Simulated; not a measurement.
Single-point calculation of AlGaP₂ (part 1 of 2)

AlGaP₂ (slab, 20 atoms in the cell), computed with DFT PBEsol, scalar-relativistic, plane waves, PAW, no spin polarisation.

The structure derives from a Materials Project entry. It belongs to a series of runs on one base structure; here: (1 1 1) slab cut from the bulk. Figures and captions count atoms from 1; the log counts them from 0 in places.

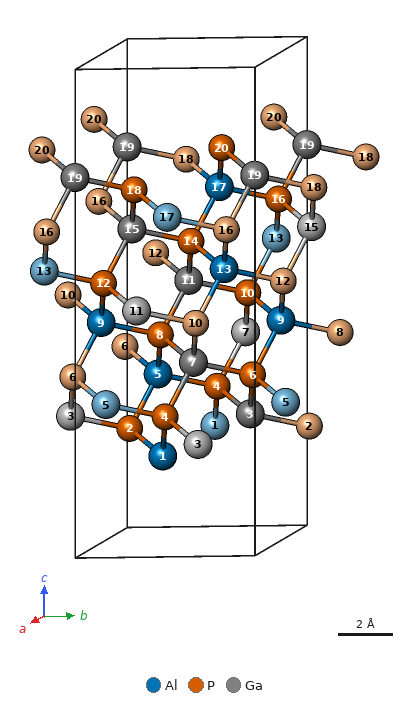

**Figure 1.** The input geometry (ball-and-stick view of the cell of the calculation, with the vacuum cut short, seen slightly off an axis; neighbours outside the cell are drawn fainter; atoms are numbered from 1 in the order of the input). An atom can appear more than once, as a periodic image.

Key numbers

| quantity | value |
| --- | --- |
| outcome | converged |
| electrons treated | 130 |
| free energy | −28740.5801 eV |
| work function, top face | 5.34 eV |
| work function, bottom face | 4.58 eV |
| Fermi energy | 0.298 eV |
| gap on the k-point mesh | none (metallic) |
| work function (upper face) | 5.34 eV |
| largest force (length of the vector) | 2.069 eV/Å |
| hardware | 2 threads of Intel Xeon (Sapphire Rapids), 192 GiB of memory available, shared host |
| wall time | 96 s (CPU time 3.2 min) |
| peak memory | 1.8 GiB |

Remarks

Warnings of the run: the exchange-correlation potential is rough where the density is thin.

The input
```yaml
crystal:
  lattice:
    - [5.4575666179, 0.0, 0.0]
    - [-2.7287833089, 6.0970777046, 0.0]
    - [0.0, 0.0, 26.5918806449]
  atoms:
    - { symbol: Al, position: [0.6999234214, 0.3998468428, 0.2820409771] }
    - { symbol: P, position: [0.2997565206, 0.0995130411, 0.3049529619] }
    - { symbol: Ga, position: [0.3998468428, 0.7996936856, 0.3279239802] }
    - { symbol: P, position: [0.999937165, 0.4998743301, 0.3508949984] }
    - { symbol: Al, position: [0.0997702642, 0.1995405284, 0.3738069832] }
    - { symbol: P, position: [0.6996033634, 0.8992067268, 0.396718968] }
    - { symbol: Ga, position: [0.7996936856, 0.5993873712, 0.4196899863] }
    - { symbol: P, position: [0.3997840079, 0.2995680157, 0.4426610045] }
    - { symbol: Al, position: [0.499617107, 0.999234214, 0.4655729893] }
    - { symbol: P, position: [0.0994502062, 0.6989004124, 0.4884849742] }
    - { symbol: Ga, position: [0.1995405284, 0.3990810569, 0.5114559924] }
    - { symbol: P, position: [0.7996308507, 0.0992617013, 0.5344270107] }
    - { symbol: Al, position: [0.8994639498, 0.7989278997, 0.5573389955] }
    - { symbol: P, position: [0.499297049, 0.498594098, 0.5802509803] }
    - { symbol: Ga, position: [0.5993873712, 0.1987747425, 0.6032219985] }
    - { symbol: P, position: [0.1994776935, 0.898955387, 0.6261930168] }
    - { symbol: Al, position: [0.2993107926, 0.5986215853, 0.6491050016] }
    - { symbol: P, position: [0.8991438918, 0.2982877836, 0.6720169864] }
    - { symbol: Ga, position: [0.999234214, 0.9984684281, 0.6949880047] }
    - { symbol: P, position: [0.5993245363, 0.6986490726, 0.7179590229] }
basis:
  ecutwfc: 420
kpoints:
  mp_grid: { grid: [6, 5, 1] }
hamiltonian:
  xc: pbesol
scf:
  occupations: { method: gaussian, width: 0.05 }
output:
  forces: true
  stress: true
  eigenvalues: true
  write_density: true
  write_potential: true
  elf: true
  volumetric_format: npy
efield:
  axis: 3
  dipole_correction: true
  ramp_width: 0.04
```

Launch command:
```bash
dft run input.yaml --threads 2 --pin off --max-ram 5120MiB --backend cpu --events-out ev --progress --plain --runs-dir out
```

Log
```
Engine: dft, x86_64-unknown-linux-gnu
Pseudopotentials: kind: paw
Pseudopotential: Al, paw, valence charge 3, recommended cutoff 420 eV (normal), Al.paw
Pseudopotential: P, paw, valence charge 5, recommended cutoff 420 eV (normal), P.paw
Pseudopotential: Ga, paw, valence charge 13, recommended cutoff 420 eV (normal), Ga.paw
Functional definition: PBEsol
  exchange = pbesol_x
  correlation = pbesol_c
Crystal: 20 atoms, lattice volume = 884.850 Å³
Basis set: ecut = 420 eV, 17229 PW (Γ), exchange–correlation on 80×90×360 points (8 copies of the dense FFT grid, shifted against one another)
Bands: 85, of which v1, the nominal top of the filled ones, is band 65 counted from 1 (64 counted from 0)
Symmetry: 1 space group operations
Space group: P1 (ITA 1), of the structure as read, at distance tolerance 9.6e-5 Å
k-points: 16 of 30 (time reversal used)
Non-local potential: Al, projectors of the file, l = 0: 2, l = 1: 2, l = 2: 1
Non-local potential: P, projectors of the file, l = 0: 2, l = 1: 2, l = 2: 2
Non-local potential: Ga, projectors of the file, l = 0: 2, l = 1: 2, l = 2: 3, l = 3: 1
PAW form: soft (Blöchl's): semilocal exchange-correlation on the pseudo side does not see the compensation charge
PAW frozen core: Al, regenerated for the run's functional, and the local potential with it (the file was generated under x = pbe(κ = 0.804, μ = 0.2195149727645171), c = pbe(β = 0.06672455060314922))
PAW frozen core: P, regenerated for the run's functional, and the local potential with it (the file was generated under x = pbe(κ = 0.804, μ = 0.2195149727645171), c = pbe(β = 0.06672455060314922))
PAW frozen core: Ga, regenerated for the run's functional, and the local potential with it (the file was generated under x = pbe(κ = 0.804, μ = 0.2195149727645171), c = pbe(β = 0.06672455060314922))
PAW one-centre angular grid: Al, 110 points (default); XC on 64 Gauss nodes
PAW one-centre angular grid: P, 110 points (default); XC on 64 Gauss nodes
PAW one-centre angular grid: Ga, 590 points (default); XC on 64 Gauss nodes
Initial density: superposition of atomic densities (neutral atoms: chi_scale 0, normalization atom), corrected by the library's trained network
Initial wavefunctions: pseudopotential atomic-orbital guess
Functional: x = pbesol(κ = 0.804, μ = 0.12345679012345678), c = pbesol(β = 0.046)
SCF iter   1: F=—  HF=-28740.629207 eV  |F-HF|=—  |Δ(HF+E_count)|=         —  Δρ=3.86e-3  dr2=1.53e0  ethr=1.77e-3  p=-0.172 e·Å  D=-3.52e-2 V/Å  ΔV_dip=0.93 eV  dr2_dipole=1.06e0  V_vac-E_F(+/−)=5.42/4.49 eV  ⟨swp⟩=8.9  Hψ=7347  notcnv=0  defer=141
efield: sawtooth ramp at fractional position 0.9800 (placed from the atoms, in the widest stretch of the axis that holds none; the zero of the levels goes with the place), width 0.0400; the density the first Hamiltonian is built on has a dipole p = -0.172 e·Å; the dipole correction subtracts the counter field D = -3.52e-2 V/Å, which shifts the + side's vacuum level by +0.93 eV against the − side's; the planar-averaged density in the ramp window peaks in size at 1.3e-5 e/Å³
preconditioner: auto → LDOS  [metal: Δε(μ)=0.020 eV  Ē_g=11.626 eV  σ=0.050 eV  W_gap=0.22  n_scr=110 (ndim 8)  ℏωp=14.2 eV  f_vac=0.468  D(μ)=7.92/eV (n_scr^D=28)  β→1.0]
SCF iter   2: F=—  HF=-28740.587893 eV  |F-HF|=—  |Δ(HF+E_count)|=   4.13e-2  Δρ=1.44e-3  dr2=6.15e-2  ethr=1.18e-3  p=-0.139 e·Å  D=-2.84e-2 V/Å  ΔV_dip=0.76 eV  dr2_dipole=1.17e-2  V_vac-E_F(+/−)=5.32/4.56 eV  ⟨swp⟩=1.8  Hψ=1597  notcnv=0  defer=179
SCF iter   3: F=—  HF=-28740.581602 eV  |F-HF|=—  |Δ(HF+E_count)|=   6.29e-3  Δρ=6.04e-4  dr2=1.68e-2  ethr=4.73e-5  p=-0.141 e·Å  D=-2.89e-2 V/Å  ΔV_dip=0.77 eV  dr2_dipole=9.66e-3  V_vac-E_F(+/−)=5.34/4.57 eV  ⟨swp⟩=2.2  Hψ=2152  notcnv=0  defer=219
SCF iter   4: F=—  HF=-28740.580450 eV  |F-HF|=—  |Δ(HF+E_count)|=   1.15e-3  Δρ=2.90e-4  dr2=4.39e-3  ethr=1.29e-5  p=-0.140 e·Å  D=-2.86e-2 V/Å  ΔV_dip=0.76 eV  dr2_dipole=2.72e-3  V_vac-E_F(+/−)=5.34/4.58 eV  ⟨swp⟩=2.0  Hψ=2035  notcnv=0  defer=219
SCF iter   5: F=—  HF=-28740.580180 eV  |F-HF|=—  |Δ(HF+E_count)|=   2.69e-4  Δρ=1.19e-4  dr2=4.70e-4  ethr=3.38e-6  p=-0.139 e·Å  D=-2.84e-2 V/Å  ΔV_dip=0.76 eV  dr2_dipole=1.79e-4  V_vac-E_F(+/−)=5.34/4.58 eV  ⟨swp⟩=2.6  Hψ=2169  notcnv=0  defer=219
SCF iter   6: F=—  HF=-28740.580144 eV  |F-HF|=—  |Δ(HF+E_count)|=   3.59e-5  Δρ=5.22e-5  dr2=8.02e-5  ethr=3.61e-7  p=-0.139 e·Å  D=-2.84e-2 V/Å  ΔV_dip=0.76 eV  dr2_dipole=2.69e-5  V_vac-E_F(+/−)=5.34/4.58 eV  ⟨swp⟩=2.0  Hψ=2094  notcnv=0  defer=219
SCF iter   7: F=—  HF=-28740.580082 eV  |F-HF|=—  |Δ(HF+E_count)|=   6.24e-5  Δρ=2.38e-5  dr2=2.00e-5  ethr=6.17e-8  p=-0.139 e·Å  D=-2.84e-2 V/Å  ΔV_dip=0.76 eV  dr2_dipole=8.32e-6  V_vac-E_F(+/−)=5.34/4.58 eV  ⟨swp⟩=2.0  Hψ=2240  notcnv=0  defer=219
SCF iter   8: F=—  HF=-28740.580081 eV  |F-HF|=—  |Δ(HF+E_count)|=   5.64e-7  Δρ=1.15e-5  dr2=3.64e-6  ethr=1.54e-8  p=-0.139 e·Å  D=-2.84e-2 V/Å  ΔV_dip=0.76 eV  dr2_dipole=9.49e-7  V_vac-E_F(+/−)=5.34/4.58 eV  ⟨swp⟩=2.0  Hψ=2023  notcnv=0  defer=219
SCF iter   9: F=—  HF=-28740.580082 eV  |F-HF|=—  |Δ(HF+E_count)|=   3.72e-7  Δρ=6.29e-6  dr2=8.08e-7  ethr=2.80e-9  p=-0.139 e·Å  D=-2.84e-2 V/Å  ΔV_dip=0.76 eV  dr2_dipole=4.30e-9  V_vac-E_F(+/−)=5.34/4.58 eV  ⟨swp⟩=2.0  Hψ=1996  notcnv=0  defer=219
SCF iter  10: F=—  HF=-28740.580082 eV  |F-HF|=—  |Δ(HF+E_count)|=   4.70e-8  Δρ=3.03e-6  dr2=2.17e-7  ethr=6.22e-10  p=-0.139 e·Å  D=-2.84e-2 V/Å  ΔV_dip=0.76 eV  dr2_dipole=5.96e-10  V_vac-E_F(+/−)=5.34/4.58 eV  ⟨swp⟩=2.0  Hψ=2092  notcnv=0  defer=219
SCF iter  11: F=-28740.580082 eV  HF=-28740.580082 eV  |F-HF|=4.56e-8  |Δ(HF+E_count)|=   4.55e-9  Δρ=1.71e-6  dr2=6.79e-8  ethr=7.69e-11  p=-0.139 e·Å  D=-2.84e-2 V/Å  ΔV_dip=0.76 eV  dr2_dipole=2.43e-9  V_vac-E_F(+/−)=5.34/4.58 eV  ⟨swp⟩=24.1  Hψ=13532  notcnv=0
SCF 1 converged in 11 iterations: F = -28740.580082 eV  dr2 = 6.79e-8
  greatest PAW one-centre occupation: 0.995 electrons in one spin orbital (limit 2), on the Ga atom at site 18 (counted from 0), in its partial waves of l = 2
```

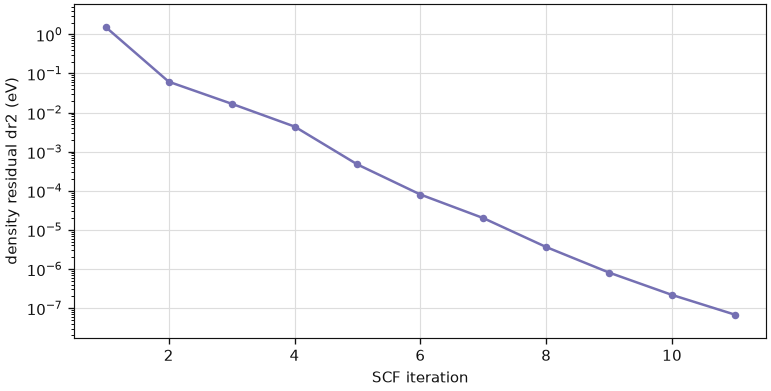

**Figure 2.** Convergence of the self-consistent field: density residual dr2 against the SCF iteration. The residual falls at every step.

```
WARN: The output density's exchange-correlation potential varies sharply where the density is thin. Do not read a vacuum level from v_tot or v_xc, or from such a field of the output density. On a cell that repeats whose density bears no net charge and no dipole along the vacuum's axis use v_es (v_loc + v_h of the components); under efield.dipole_correction with no amplitude use v_es + v_field, which holds any external_charges[].barrier, or the levels of the report's work_function block, which leave it out; under a non-zero efield.amplitude the vacuum is tilted and has no level; on a cell that repeats and bears such a dipole with no correction it is tilted too, and efield.dipole_correction with no amplitude gives each side of its ramp a level where efield: is served; in a cell that repeats whose density bears a net charge (total_charge, or a fill off its count) it is curved and has none; of a slab under crystal.periodic whose density bears no net charge use v_es, which has a level on each side, short of where the two are joined; of another it falls or rises all the way out and has none; of a slab beside external_charges read slab_vacuum_level instead, which it has where they leave it neutral. The grid or the basis barely resolves most such structure, and the values can differ between equally converged runs; as a rule a tighter scf.convergence.dr2_threshold does not remove it. Where the density itself ripples (under the LDA too) a higher basis.ecutwfc lessens it. The files hold the spikes' plane waves up to the density's cutoff. Files: v_tot_of_output_density and the like, and their columns of v_z.tsv (output.write_potential); v_xc_of_output_density and the like, and their columns of v_comp_z.tsv (output.write_potential_components). Measured: with its Gaussian average of σ = 0.25 Å subtracted twice, the exchange-correlation potential is over 0.1 eV at 44 of the grid points where the equally averaged density (valence and model cores) is under 1e-3 e/Å³, and 0.175 eV at the most among them, at an averaged density of 8.8e-4 e/Å³. The input density's (outcome.potential() and, of a run that writes arrays, v_tot and v_xc) is over 0.1 eV, so measured, at 44 points of its own thin density, 0.175 eV at the most. See output.write_potential in the manual, Limitations
SCF converged after 11 iterations
Free energy (F): -28740.580082 eV
Harris-Foulkes:  -28740.580082 eV  (|F-HF|=4.56e-8)
Internal energy: -28740.567191 eV  (E = F + TS)
E sigma→0 (E₀):  -28740.573636 eV
Entropy (-TS):   -0.012891 eV (-0.645 meV/atom)
Fermi energy:    0.298043 eV
Dipole field:    D = -0.028413 V/Å  (p = -0.138940 e·Å, saw-weighted, corrected)
Work function:   Φ+ = 5.3387 eV   Φ− = 4.5831 eV
Levels:          The Fermi level and band energies are counted from a zero that moves with the ramp; work functions are not
--- Per-component energies (eV) ---
  E_band       = -1105.631476
  E_kinetic    = 1382.040178
  E_local      = -72733.766079  (includes V_loc(G=0)·N_el)
  E_nonlocal   = 2523.980275
  E_hartree    = 35450.115564
  E_xc         = -1139.639554
  E_vxc        = -1029.782217  (∫ρ·V_xc dr)
  E_paw        = -17561.715553  (= ΣΔE_a)
  E_vpaw       = -2148.939321  (= ΣTr[D̂ρ^β])
  E_aug_tail   = -0.000536  (compensation charges beyond the density's cutoff)
  E_efield     = 0.001974  (sawtooth field / dipole correction)
  E_vefield    = 0.609178  (∫n·V_field dr)
  E_ewald      = 23333.544994
  E_core_change = 4.871545  (= ΣΔE_core)
  E_smearing   = -0.012891  (= −TS)
  E_closure    = -0.000000  (closes the sum)
  Σ components = -28740.580082   (vs F -28740.580082, Δ=0.00e0)
```
